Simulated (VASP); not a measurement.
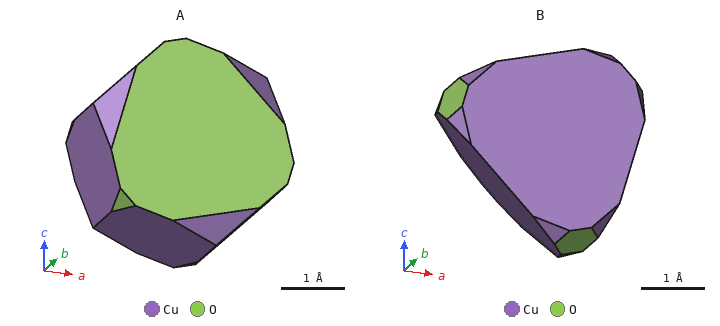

Computed Voronoi cells of the 2 sites of this structure, drawn to one scale and in one orientation; each face has the colour of the neighbour behind it.

Cu2O, space group Pn-3m:1 (No. 224), a = 4.272 Å, b = 4.272 Å, c = 4.272 Å, α = 90.00°, β = 90.00°, γ = 90.00°

| site | Wyckoff | x | y | z |
| --- | --- | --- | --- | --- |
| Cu | 4c | 0.2500 | 0.7500 | 0.2500 |
| O | 2a | 0.0000 | 0.0000 | 0.0000 |

Origin: coordinates from a relaxation with VASP Kohn-Sham DFT of a periodic cell, PBE with D3, VASP PAW PBE potentials, recommended (VASP 6.6.1).

Which cell belongs to which site?

A is Cu (8 faces above 1 % of the solid angle, 14.4 Å³, facing Cu 52 %, O 48 %); B is O (4 faces above 1 % of the solid angle, 10.2 Å³, mostly facing Cu).

The PBE+D3 cell relaxation behind this (6 atoms in its input) needed 97 s (wall time) on one MPI rank of Intel Xeon Platinum 8488C (Sapphire Rapids). Command: `mpirun -np 1 vasp_std > vasp.out`. The host was shared with other jobs, which can slow a run.
